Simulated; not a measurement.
Consider ZnCl2.

```xyz
9
Lattice="3.4956 0.0000 0.0000 -1.7478 3.0273 0.0000 0.0000 0.0000 16.5508" Properties=species:S:1:pos:R:3 pbc="T T T"
Zn    0.0000    0.0000    0.0000
Zn    1.7478    1.0091    5.5169
Zn    0.0000    2.0182   11.0339
Cl    0.0000    0.0000    4.1450
Cl    1.7478    1.0091    9.6619
Cl    0.0000    2.0182   15.1787
Cl    1.7478    1.0091    1.3721
Cl    0.0000    2.0182    6.8889
Cl    0.0000    0.0000   12.4058
```

Space group R-3m; changed on purpose from its base cell (volume × 0.91, shape and atoms relaxed); computed pressure about 3 GPa in this cell.

The calculation used DFT PBE+D3(BJ), scalar-relativistic, plane waves, PAW.

> What can the converged valence pseudo-density and electron localisation function tell about the bonding?

Zn–Cl (2.44 Å): ρ is about 0.39 e/Å³ halfway, with its minimum of 0.35 e/Å³ about 1.1 Å from Zn; the ELF peaks at about 0.85 in the valence shell of Cl, 0.8 Å from its nucleus, and is about 0.40 at the midpoint.

> Does the calculation give a band gap?

It is gapped, with a Kohn–Sham gap of 4.3 eV on the k-point mesh, an upper bound to the gap of this method.

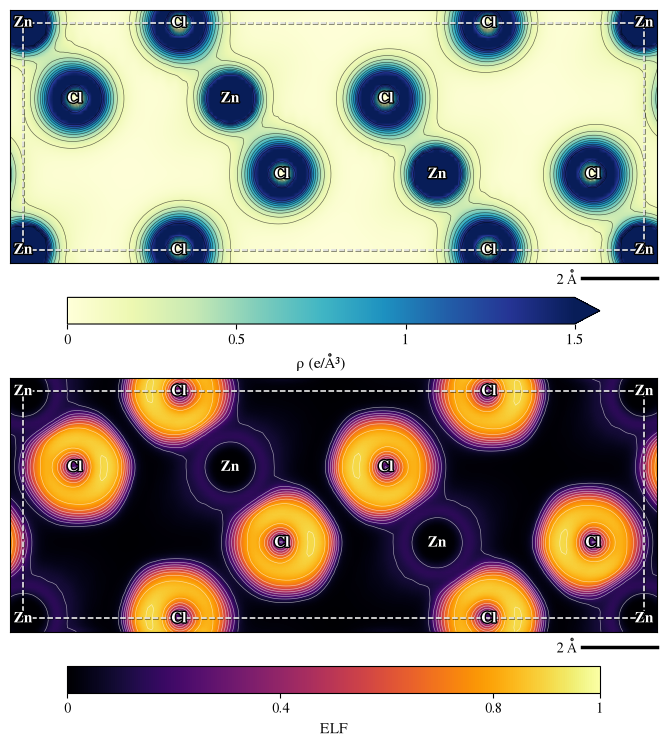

Computed valence pseudo-density and electron localisation function on the (110) plane of the conventional cell, in this order. 

In a PAW calculation such maps are meaningful between the atoms, not at the nuclei.

The PBE+D3(BJ) fixed-volume relaxation behind this (3 atoms in its input) took 24 s on one thread of Arm Neoverse V1. The command was `dft run input.yaml --threads 1 --pin off --max-ram 2560MiB --backend cpu --events-out ev --progress --plain --runs-dir out`. The host was shared, so the time is rough. The program was a development build.
